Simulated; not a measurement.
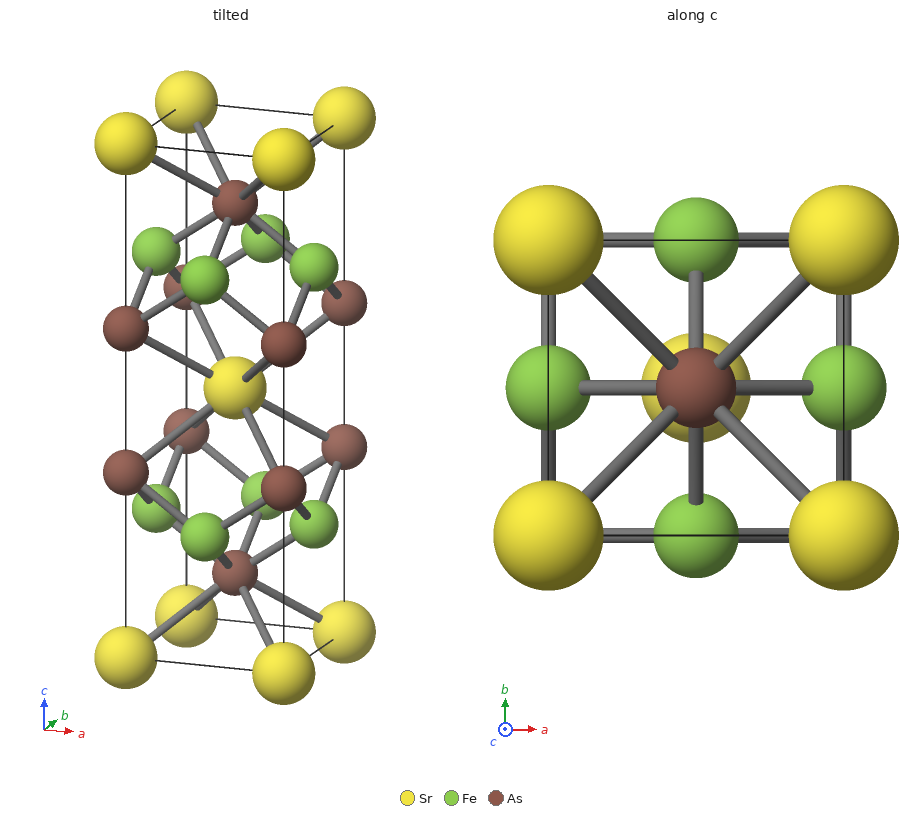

Shown here is a ball-and-stick view of the crystal, taken slightly off an axis and along the c axis. The conventional unit cell is outlined; an atom on or near a face, edge or corner is repeated at each equivalent position. Cell: a = 3.90 Å, b = 3.90 Å, c = 12.28 Å, α = 90.00°, β = 90.00°, γ = 90.00°.

The picture shows a structure as deposited in the Crystallography Open Database, scaled to 97.9 % of the listed volume; the geometry isn't optimised. It was run through an electronic-structure code as a DFT input.

Describe the arrangement of the atoms.

Answer. The structure is one of SrFe$_{2}$As$_{2}$. Space group I4/mmm (No. 139), lattice body-centred tetragonal. Its structure type: ThCr₂Si₂ type. Cell content 2 Sr, 4 Fe, 4 As; Z = 2. Sr is coordinated by eight As in a distorted cubic arrangement at about 3.2 Å. The Fe atoms are each bonded to four As in a tetrahedral arrangement at about 2.4 Å. Each As atom has four Fe and four Sr (about 2.4 Å to Fe, 3.2 Å to Sr) around it. Some metal-metal contacts may not be counted. With all bonds counted the structure is a three-dimensional framework. Leaving out the bonds to Sr, what remains is FeAs layers parallel to (001).

Setup: unnamed code, DFT, PAW plane waves, PBE, spin-orbit; 420 eV cutoff, k-points about 0.38 Å⁻¹ apart, Fermi-Dirac smearing of 0.016 eV, spinor wavefunctions.

Which atoms carry magnetic moments in this run, and how do they order?

Answer. The state reached is antiferromagnetic. Sizes: Fe 1.5 μB; net moment 0.0 μB in the run's cell of 5 atoms.

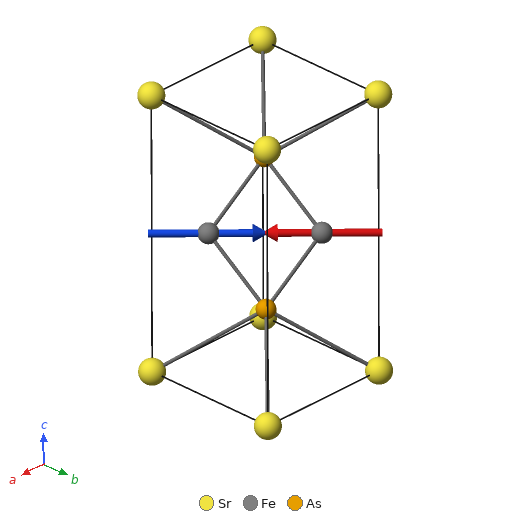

Site moments above 0.25 μB as arrows, small induced ones on non-metal atoms left out (red along the largest or up, blue against, purple across). The run's cell of 5 atoms is drawn in a reduced setting, so axes and origin can differ from the first picture.

Is it conducting or gapped at this level?

Answer. No gap: in this calculation bands cross the Fermi level.

How are the electrons shared out in a Bader analysis?

Answer. Sr +1.37 e; Fe +0.24 e; As -0.92 e.

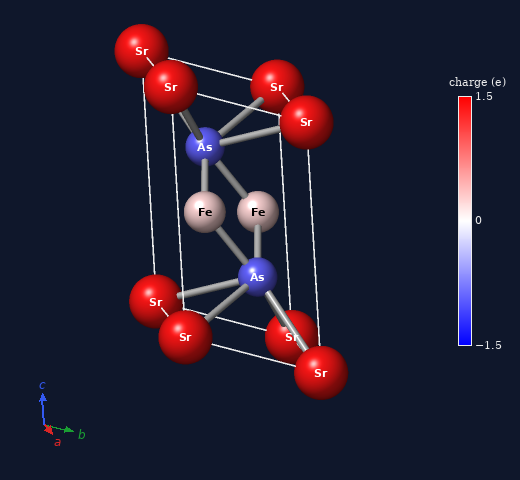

The atoms coloured by those charges. The run's cell of 5 atoms is drawn in a reduced setting, so axes and origin can differ from the first picture.

Do the forces and the stress vanish for this geometry?

Answer. No. The largest force is 0.60 eV/Å, on As. The pressure is 0.1 GPa, close to zero. The stress isn't hydrostatic: its largest component is 1.7 GPa in size.

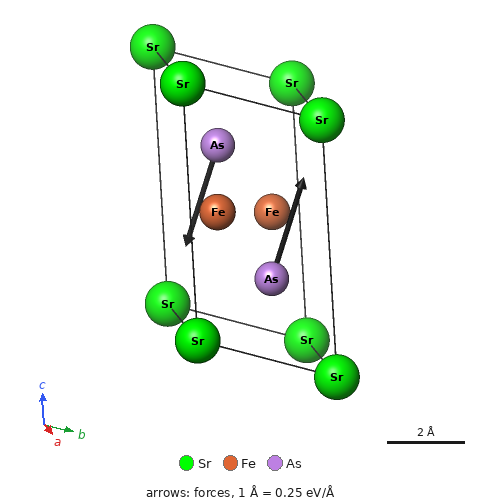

The forces as arrows. The run's cell of 5 atoms is drawn in a reduced setting, so axes and origin can differ from the first picture.

Run time: the run behind this (5 atoms in its input) needed 8.8 min of wall time on 2 threads (processor not recorded). The program was a development build.
